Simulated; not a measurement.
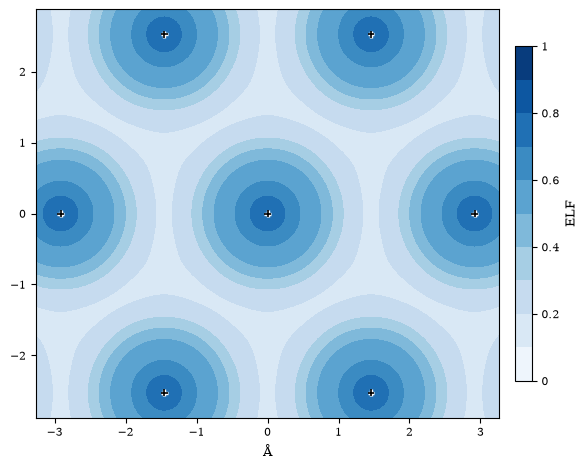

The electron localisation function on a plane through atoms (crosses mark nuclei in the plane).

Method: DFT r2SCAN, scalar-relativistic, plane waves, PAW.

Candidates:
A. Au, a = 5.83 Å, b = 5.83 Å, c = 5.83 Å, α = 60.00°, β = 60.00°, γ = 60.00°. Space group Fm-3m; a cell that goes back to a database of computed crystals (as listed there, or changed since), not necessarily the ambient phase.
B. ZrO2, a = 5.09 Å, b = 5.09 Å, c = 5.09 Å, α = 90.00°, β = 90.00°, γ = 90.00°. Space group Fm-3m; a cell that goes back to a database of computed crystals (as listed there, or changed since), not necessarily the ambient phase.
C. AlCu3, a = 5.78 Å, b = 5.78 Å, c = 5.78 Å, α = 90.00°, β = 90.00°, γ = 90.00°. Space group Fm-3m; a cell that goes back to a database of computed crystals (as listed there, or changed since), not necessarily the ambient phase; computed without spin polarisation.

Which system is this?

Answer. Candidate A: Au on the (001) plane of the calculation cell, which holds Au. Au–Au (2.92 Å): the ELF is about 0.20 at the midpoint: no shared electron pair shows on this line.

Time and hardware: 3 timed runs behind this (r2SCAN cell relaxation; inputs of 3 to 8 atoms) needed 9.8 s to 1.8 min of wall time each, on one thread of various Arm Neoverse and Intel Xeon processors. The hosts were shared, so the times are rough. The program was a development build.
